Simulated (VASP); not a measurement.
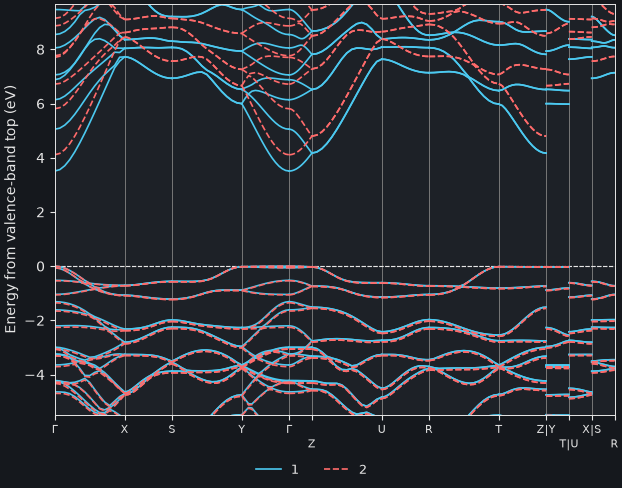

Band structures of Al₂O₃, space group Pnnm (No. 58), 10 atoms in the cell (a = 4.61 Å, b = 9.56 Å, c = 3.12 Å, α = 90.00°, β = 90.00°, γ = 90.00°), by two methods on the same cell. Each is counted from its own valence-band top.

**Which curve is which? The methods: r2SCAN, PBE.**

1 is PBE; 2 is r2SCAN. PBE gives a gap of 3.51 eV along the path and r2SCAN gives a gap of 4.11 eV along the path.

Settings. PBE: VASP PAW PBE potentials, release 64 (Al, O), no spin polarisation, no spin-orbit coupling, 5×3×7 k mesh, 520 eV cutoff, Fermi-Dirac smearing of 0.05 eV (VASP 6.6.1). r2SCAN: VASP PAW PBE potentials, release 64 (Al, O), no spin polarisation, no spin-orbit coupling, 5×3×7 k mesh, 520 eV cutoff, Fermi-Dirac smearing of 0.05 eV (VASP 6.6.1).

In reduced coordinates of the cell that was run, X is (0, 0, 0.5), S is (0.5, 0, 0.5), Y is (0.5, 0, 0), Z is (0, 0.5, 0), U is (0, 0.5, 0.5), R is (0.5, 0.5, 0.5) and T is (0.5, 0.5, 0). The cell is at −4 GPa in r2SCAN and −0 GPa in PBE. LDA, GGA and most meta-GGA functionals understate gaps. The usual form of Al2O3 is corundum. r2SCAN: the PAW data sets were made with another functional.

Wall time of the runs with 10 atoms in the input: PBE band structure, 5.9 min; r2SCAN band structure, 25 min. They ran on one MPI rank of AMD EPYC 9R45 (Zen 5). Launch command: `mpirun -np 1 vasp_std > vasp.out`. Each time covers all that its run computed. The hosts were shared with other jobs, which can slow a run.
